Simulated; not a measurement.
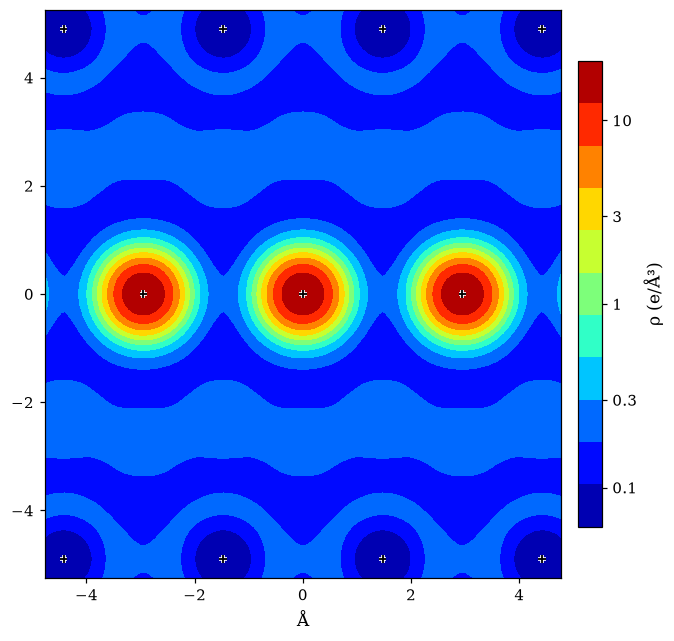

The valence pseudo-density on a plane through atoms (crosses mark nuclei in the plane).

Method: DFT PBE, scalar-relativistic, plane waves, PAW.

Candidates:
A. Ag, a = 4.15 Å, b = 4.15 Å, c = 4.15 Å, α = 90.00°, β = 90.00°, γ = 90.00°. Space group Fm-3m; computed without spin polarisation.
B. AlAg$_{5}$, a = 2.95 Å, b = 3.96 Å, c = 8.96 Å, α = 90.00°, β = 90.00°, γ = 90.00°. Space group Pmmm.

Question: Which candidate gave the map?

Answer: Candidate B: AlAg$_{5}$ on the (011) plane of the conventional cell, which holds Ag and Al. Al–Al (2.95 Å): the density is about 0.18 e/Å³ at the midpoint.

Of two timed runs behind this (PBE cell relaxation), the shorter took 13 s of wall time and the longer 5.1 min, on 1 to 2 threads of Intel Xeon Platinum 8259CL (Skylake/Cascade Lake) or Intel Xeon Platinum 8375C (Ice Lake). Shared hosts; development build.
